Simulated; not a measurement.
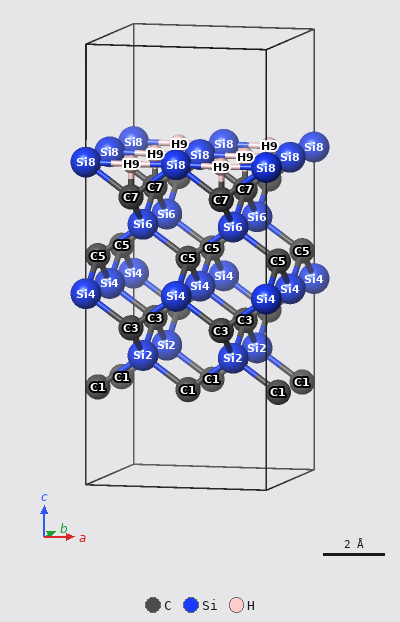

Figure 1. The structure as given in the input (ball-and-stick view of the 2 × 2 repeat of the cell, with the vacuum cut short, seen slightly off an axis; atoms are numbered from 1 in the order of the input). An atom can appear more than once, as a periodic image.

**Geometry relaxation of C₄HSi₄ (part 1 of 5)**

The run: geometry relaxation of C₄HSi₄ (slab, 9 atoms in the cell). Method and program: DFT PBEsol, scalar-relativistic, plane waves, PAW, spin-polarised.

The structure derives from an entry of the Crystallography Open Database. The input holds or restrains some coordinates. It belongs to a series of runs on one base structure; here: H put over a C atom of a lower plane. Figures and captions count atoms from 1; the log counts them from 0 in places.

**Input**
```yaml
crystal:
  lattice:
    - [3.0806203182, 0.0, 0.0]
    - [0.0, 3.0806203182, 0.0]
    - [0.0, 0.0, 26.6241463104]
  atoms:
    - { symbol: C, position: [0.0, 0.5, 0.3192590629] }
    - { symbol: Si, position: [0.5, 0.5, 0.3601679335] }
    - { symbol: C, position: [0.5, 0.0, 0.4010768042] }
    - { symbol: Si, position: [0.0, 0.0, 0.4419856749] }
    - { symbol: C, position: [0.0, 0.5, 0.4830872637] }
    - { symbol: Si, position: [0.5, 0.5, 0.5238468577] }
    - { symbol: C, position: [0.5, 0.0, 0.564552899] }
    - { symbol: Si, position: [0.0, 0.0, 0.6062020506] }
    - { symbol: H, position: [0.5, 0.0, 0.6054508528], spin: 1.0 }
basis:
  ecutwfc: 420
kpoints:
  mp_grid: { grid: [9, 9, 1] }
hamiltonian:
  xc: pbesol
scf:
  occupations: { method: gaussian, width: 0.05 }
output:
  forces: true
  eigenvalues: true
  populations: true
  write_density: true
  write_potential: true
  elf: true
  volumetric_format: npy
magnetization:
  spin_polarized: true
relax:
  adjacent_minimum: "off"
  f_tol: 0.03
  max_steps: 70
  constraints: [{ sites: [0, 1, 2, 3] }]
efield:
  axis: 3
  dipole_correction: true
  ramp_width: 0.04
```

Command:
```bash
dft run input.yaml --threads 2 --pin off --max-ram 5120MiB --backend cpu --events-out ev --progress --plain --runs-dir out
```

**The program's output**
```
Engine: dft, x86_64-unknown-linux-gnu
Pseudopotentials: kind: paw
Pseudopotential: C, paw, valence charge 4, recommended cutoff 420 eV (normal), C.paw
Pseudopotential: Si, paw, valence charge 4, recommended cutoff 420 eV (normal), Si.paw
Pseudopotential: H, paw, valence charge 1, recommended cutoff 420 eV (normal), H.paw
Functional definition: PBEsol
  exchange = pbesol_x
  correlation = pbesol_c
Crystal: 9 atoms, lattice volume = 252.669 Å³
Basis set: ecut = 420 eV, 4985 PW (Γ), exchange–correlation on 48×48×360 points (8 copies of the dense FFT grid, shifted against one another)
Bands: 26, of which v1, the nominal top of the filled ones, is band 17 counted from 1 (16 counted from 0)
Symmetry: 4 space group operations
k-points: 25 of 81
Non-local potential: C, projectors of the file, l = 0: 2, l = 1: 2, l = 2: 1
Non-local potential: Si, projectors of the file, l = 0: 2, l = 1: 2, l = 2: 2
Non-local potential: H, projectors of the file, l = 0: 2, l = 1: 1
PAW form: soft (Blöchl's): semilocal exchange-correlation on the pseudo side does not see the compensation charge
PAW frozen core: C, regenerated for the run's functional, and the local potential with it (the file was generated under x = pbe(κ = 0.804, μ = 0.2195149727645171), c = pbe(β = 0.06672455060314922))
PAW frozen core: Si, regenerated for the run's functional, and the local potential with it (the file was generated under x = pbe(κ = 0.804, μ = 0.2195149727645171), c = pbe(β = 0.06672455060314922))
PAW one-centre angular grid: C, 110 points (default); XC on 64 Gauss nodes
PAW one-centre angular grid: Si, 110 points (default); XC on 64 Gauss nodes
PAW one-centre angular grid: H, 110 points (default); XC on 64 Gauss nodes
Initial density: superposition of atomic densities (neutral atoms: chi_scale 0, normalization atom)
Starting moments: Σ|m| = 1 μB on 1 of 9 sites
Initial wavefunctions: pseudopotential atomic-orbital guess
Functional: x = pbesol(κ = 0.804, μ = 0.12345679012345678), c = pbesol(β = 0.046)
```

Cost: the PBEsol relaxation behind this (9 atoms in its input) took 5.5 min of wall time on 2 threads of Intel Xeon 6975P-C (Granite Rapids), with a peak memory of 0.96 GiB. The host was shared, and the program was a development build.
